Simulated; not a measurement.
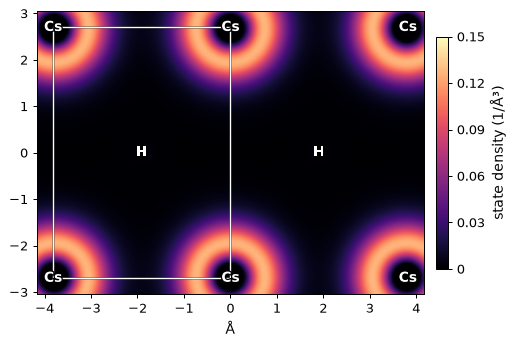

Figure. CsH. Density of the Kohn–Sham states from −9.4 to −7.6 eV about the valence-band maximum (a separate group of bands), scaled to one electron a cell: a map on the (11̄0) plane of the conventional cell.

Space group Pm-3m. The cell comes from a database of computed structures, not from a measurement.

Method: DFT PBE, scalar-relativistic, plane waves, PAW.

Core electrons are frozen (PAW), so the fields are smoothed inside the atomic spheres.

```cif
data_structure
_symmetry_space_group_name_H-M 'P 1'
_symmetry_Int_Tables_number 1
_cell_length_a 3.8184
_cell_length_b 3.8184
_cell_length_c 3.8184
_cell_angle_alpha 90.000
_cell_angle_beta 90.000
_cell_angle_gamma 90.000
_cell_volume 55.67
loop_
_atom_site_label
_atom_site_type_symbol
_atom_site_fract_x
_atom_site_fract_y
_atom_site_fract_z
_atom_site_occupancy
Cs1 Cs 0.00000 0.00000 0.00000 1
H1 H 0.50000 0.50000 0.50000 1
```

Question: Describe these states.

Answer: Projected on a minimal set of atomic orbitals (Löwdin), they are Cs 5p (over 95 %).
In space (atomic cells sized by Bader volumes) the density divides as Cs over 95 % and H little.
The group holds 6 electrons when full, in the cell of the calculation (2 atoms).

The run took 5.7 s on 1 thread of Arm Neoverse N1, on a shared host, peak memory 0.33 GiB.
